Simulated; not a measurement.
**Single-point calculation, with input and output: Ti12Br (part 2 of 2)**

Ti12Br (slab, 13 atoms in the cell); DFT PBE+D3(BJ), scalar-relativistic, plane waves, PAW, PAW set soft_1, no spin polarisation; cutoff 420 eV, 5×5×1 k-mesh, Gaussian smearing of 0.1 eV. The structure derives from an entry of the Crystallography Open Database.

Output, continued:
```
  k-point 0: bands = ["-55.6688", "-55.6135", "-55.6027", "-55.5568", "-55.5147", "-55.4528", "-55.4518", "-55.4027", "-55.1556", "-55.1237", "-55.1230", "-55.0722", "-32.1573", "-32.1531", "-32.1320", "-32.1277", "-32.1025", "-32.0881", "-32.0870", "-31.9813", "-31.9799", "-31.9467", "-31.9278", "-31.9269", "-31.9220", "-31.8911", "-31.8771", "-31.7782", "-31.6872", "-31.6869", "-31.6239", "-31.6210", "-31.5391", "-31.5389", "-31.5205", "-31.5205", "-31.4867", "-31.4829", "-31.4794", "-31.4783", "-31.3337", "-31.2910", "-31.2714", "-31.2676", "-31.2115", "-31.2106", "-31.2033", "-31.2031", "-12.7028", "-4.2164", "-2.6014", "-1.6232", "-1.3153", "-1.2860", "-1.2473", "-1.1352", "-1.1131", "-0.9573", "-0.8642", "-0.7146", "-0.7065", "-0.5162", "-0.3725", "-0.3296", "-0.2849", "-0.2669", "-0.2639", "0.4415", "0.8147", "0.8253", "1.0165", "1.0210", "1.1371", "1.1429", "1.1629", "1.2080", "1.2175", "1.7695", "1.8075", "1.8634", "1.8963", "1.9114", "1.9964", "2.1190", "2.1197", "2.1272", "2.1285", "2.1935", "2.2835", "2.3152", "2.3239"]
  k-point 1: bands = ["-55.6631", "-55.6161", "-55.6013", "-55.5614", "-55.5089", "-55.4585", "-55.4476", "-55.4075", "-55.1526", "-55.1262", "-55.1186", "-55.0770", "-32.1451", "-32.1238", "-32.1197", "-32.1118", "-32.0912", "-32.0838", "-32.0576", "-31.9778", "-31.9552", "-31.9412", "-31.9367", "-31.9280", "-31.8931", "-31.8881", "-31.8758", "-31.7877", "-31.7279", "-31.6821", "-31.6683", "-31.6271", "-31.5902", "-31.5408", "-31.5339", "-31.5073", "-31.4978", "-31.4852", "-31.4689", "-31.4600", "-31.3258", "-31.2795", "-31.2736", "-31.2647", "-31.2457", "-31.2389", "-31.2102", "-31.2031", "-12.7018", "-3.9999", "-2.4212", "-1.6716", "-1.4760", "-1.2558", "-1.1169", "-1.0359", "-1.0105", "-0.9472", "-0.7774", "-0.7458", "-0.6724", "-0.4091", "-0.3110", "-0.2388", "-0.2228", "-0.1920", "-0.1614", "0.5093", "0.6858", "0.7077", "0.8337", "0.9103", "0.9476", "1.0262", "1.1302", "1.1876", "1.3526", "1.5450", "1.6596", "1.7734", "1.8928", "1.9297", "1.9855", "2.0835", "2.1252", "2.1850", "2.2010", "2.2110", "2.3452", "2.3703", "2.5260"]
  k-point 2: bands = ["-55.6488", "-55.6290", "-55.5917", "-55.5724", "-55.4936", "-55.4742", "-55.4353", "-55.4198", "-55.1452", "-55.1332", "-55.1065", "-55.0892", "-32.1214", "-32.1056", "-32.0941", "-32.0825", "-32.0671", "-32.0331", "-32.0188", "-31.9705", "-31.9551", "-31.9512", "-31.9208", "-31.8921", "-31.8715", "-31.8332", "-31.8310", "-31.8246", "-31.7730", "-31.7634", "-31.7051", "-31.6714", "-31.6467", "-31.6376", "-31.5202", "-31.5007", "-31.4818", "-31.4617", "-31.4302", "-31.4149", "-31.3336", "-31.3256", "-31.3074", "-31.2876", "-31.2638", "-31.2566", "-31.2089", "-31.2029", "-12.7003", "-3.3932", "-2.5292", "-1.9733", "-1.4915", "-1.1229", "-0.9245", "-0.8091", "-0.7663", "-0.7438", "-0.7066", "-0.6584", "-0.4288", "-0.3820", "-0.2868", "-0.1922", "-0.1240", "0.0650", "0.2074", "0.2210", "0.4010", "0.4184", "0.5096", "0.7060", "0.8259", "1.0741", "1.1535", "1.1648", "1.2642", "1.3162", "1.4065", "1.5847", "1.9570", "2.0664", "2.1670", "2.1712", "2.3198", "2.3482", "2.3551", "2.3965", "2.4593", "2.4951", "2.5366"]
  k-point 8: bands = ["-55.6301", "-55.6160", "-55.6076", "-55.5886", "-55.4738", "-55.4561", "-55.4552", "-55.4387", "-55.1325", "-55.1192", "-55.1187", "-55.1036", "-32.0770", "-32.0717", "-32.0532", "-32.0187", "-31.9834", "-31.9784", "-31.9463", "-31.9423", "-31.9289", "-31.8872", "-31.8840", "-31.8786", "-31.8442", "-31.8388", "-31.8233", "-31.8187", "-31.7953", "-31.7874", "-31.7818", "-31.7797", "-31.6847", "-31.6765", "-31.6654", "-31.6646", "-31.4152", "-31.4100", "-31.4027", "-31.4017", "-31.3290", "-31.3253", "-31.3223", "-31.3155", "-31.2810", "-31.2655", "-31.2646", "-31.2527", "-12.6978", "-2.6486", "-1.9385", "-1.8919", "-1.5208", "-1.3577", "-1.0597", "-0.9577", "-0.7369", "-0.4757", "-0.4448", "-0.3578", "-0.1959", "-0.0795", "-0.0538", "-0.0321", "0.2928", "0.3161", "0.3847", "0.3913", "0.5401", "0.6550", "0.6570", "0.6924", "0.7936", "0.9218", "0.9496", "0.9667", "1.0617", "1.1395", "1.1946", "1.5021", "1.7828", "1.8764", "1.8864", "1.9199", "2.0288", "2.0605", "2.0858", "2.1031", "2.1754", "2.1774", "2.3680"]
```

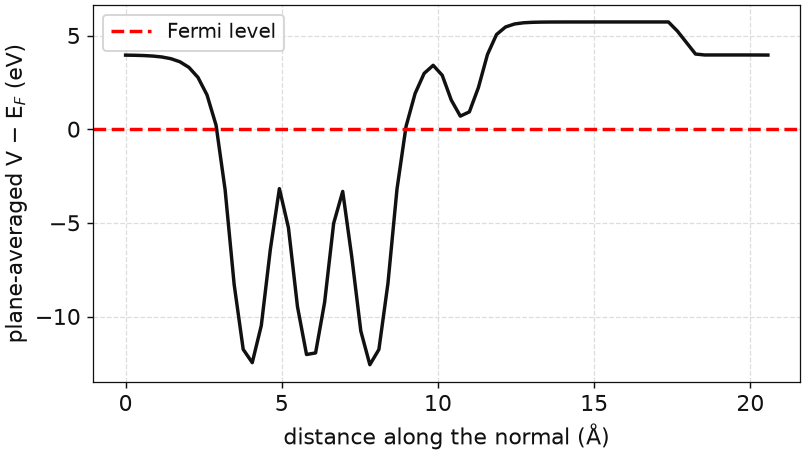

Plane average of the electrostatic potential energy of an electron across the cell, from the Fermi level. The vacuum level lies 5.73 eV above the Fermi level on the upper side and 3.97 eV on the lower.

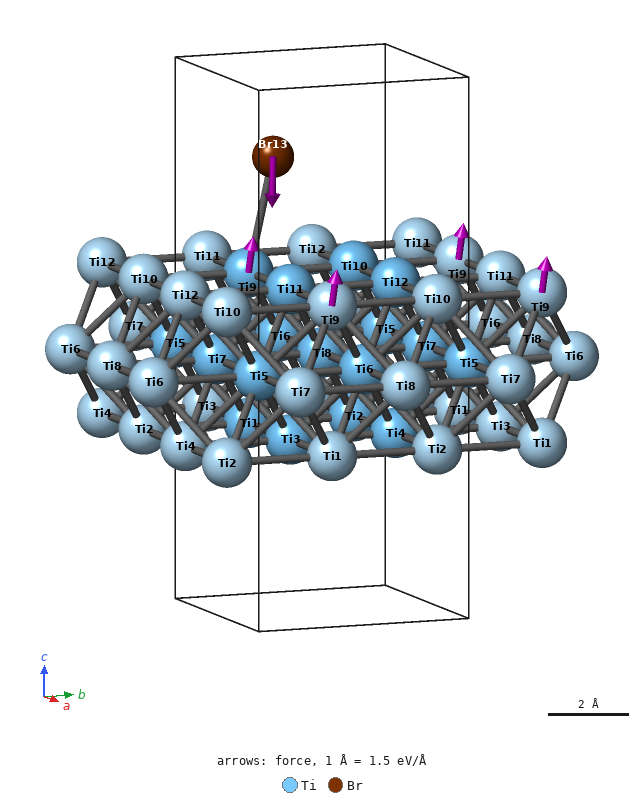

Forces on the atoms as pink arrows (ball-and-stick view of the cell of the calculation, with the vacuum cut short, seen slightly off an axis; neighbours outside the cell are drawn fainter; atoms are numbered from 1 in the order of the input); the smallest are left out. The largest act on Br13 (1.97 eV/Å); Ti9 (1.42 eV/Å). The geometry is not a stationary point of this energy.

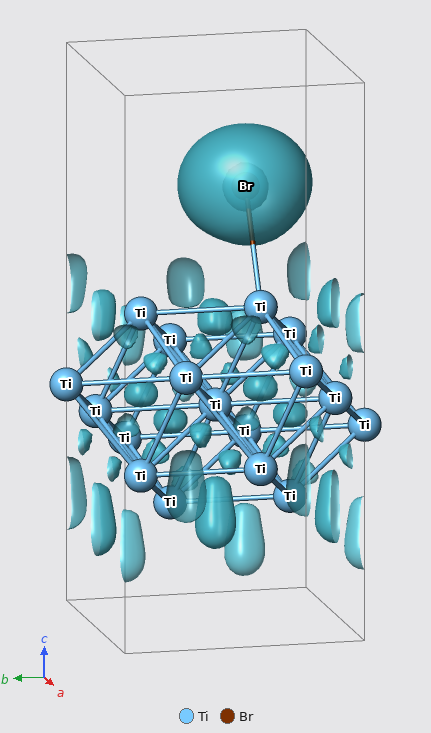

Isosurface of the ELF at 0.65 (cyan), seen at an oblique angle. Only the valence region is drawn (cores and ρ < 0.01 e/Å³ removed). Sticks mark near contacts. Along the contacts the grid gives the following. Ti–Ti (2.79 Å): the ELF is about 0.20 at the midpoint; no shared electron pair. Ti–Br (3.07 Å): the ELF is about 0.45 at the midpoint; a polar contact without a shared pair, in a metal. The plotted fields are those of the smooth pseudo-waves, so they aren't physical inside the PAW spheres.

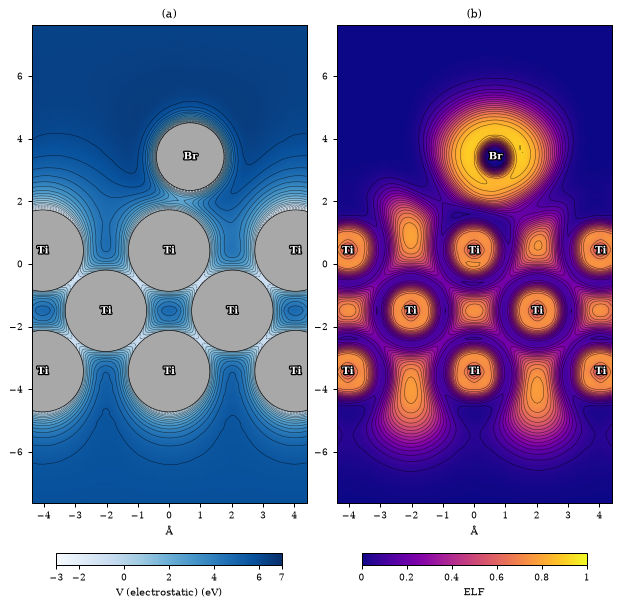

(a) electrostatic potential energy of an electron; (b) ELF on the (11̄0) plane of the calculation cell, a cut from vacuum to vacuum. Grey discs, where drawn, cover atomic cores. Ti–Ti (2.79 Å): the ELF is about 0.20 at the midpoint; no localised pair between them. Ti–Br (3.07 Å): the ELF is about 0.45 at the midpoint; no shared pair; the contact is polar. The strong features right at Ti lie inside the PAW spheres (semicore, d or f shells) and say nothing about bonding.

This output came from the following input.

Input file:
```yaml
crystal:
  lattice:
    - [5.7099611434, 0.0, 0.0]
    - [0.0, 5.7099611434, 0.0]
    - [0.0, 0.0, 20.8512608826]
  atoms:
    - { symbol: Ti, position: [0.25, 0.25, 0.1918349218] }
    - { symbol: Ti, position: [0.25, 0.75, 0.1918349218] }
    - { symbol: Ti, position: [0.75, 0.25, 0.1918349218] }
    - { symbol: Ti, position: [0.75, 0.75, 0.1918349218] }
    - { symbol: Ti, position: [0.0, 0.0, 0.2842690987] }
    - { symbol: Ti, position: [0.0, 0.5, 0.2842690987] }
    - { symbol: Ti, position: [0.5, 0.0, 0.2842690987] }
    - { symbol: Ti, position: [0.5, 0.5, 0.2842690987] }
    - { symbol: Ti, position: [0.25, 0.25, 0.3765365043] }
    - { symbol: Ti, position: [0.25, 0.75, 0.3765365043] }
    - { symbol: Ti, position: [0.75, 0.25, 0.3765365043] }
    - { symbol: Ti, position: [0.75, 0.75, 0.3765365043] }
    - { symbol: Br, position: [0.3333333333, 0.3333333333, 0.5204126956] }
basis:
  ecutwfc: 420
kpoints:
  mp_grid: { grid: [5, 5, 1] }
hamiltonian:
  xc: pbe
  pseudopotentials: { kind: paw, paw: { folder: soft_1 } }
  dispersion: d3bj
scf:
  occupations: { method: gaussian, width: 0.1 }
output:
  forces: true
  eigenvalues: true
  write_density: true
  write_potential: true
  elf: true
  volumetric_format: npy
efield:
  axis: 3
  dipole_correction: true
  ramp_width: 0.04
```

Command:
```bash
dft run input.yaml --threads 2 --pin off --max-ram 6144MiB --backend cpu --events-out ev --progress --plain --runs-dir out
```

Results in brief:

```json
{"quantity": "outcome", "value": "converged"}
{"quantity": "electrons treated", "value": "151"}
{"quantity": "free energy", "value": "−32778.6475 eV"}
{"quantity": "work function, top face", "value": "5.73 eV"}
{"quantity": "work function, bottom face", "value": "3.97 eV"}
{"quantity": "Fermi energy", "value": "1.172 eV"}
{"quantity": "gap on the k-point mesh", "value": "none (metallic)"}
{"quantity": "work function (upper face)", "value": "5.73 eV"}
{"quantity": "largest force (length of the vector)", "value": "1.969 eV/Å"}
{"quantity": "hardware", "value": "2 threads of Intel Xeon @ 2.50GHz (Skylake/Cascade Lake), 189 GiB of memory available, shared host"}
{"quantity": "wall time", "value": "2.1 min (CPU time 4 min)"}
{"quantity": "peak memory", "value": "1.2 GiB"}
```

Remarks:

Notes on the run: the exchange-correlation potential is rough where the density is thin. The cell holds an odd number of electrons but the run has no spin polarisation.
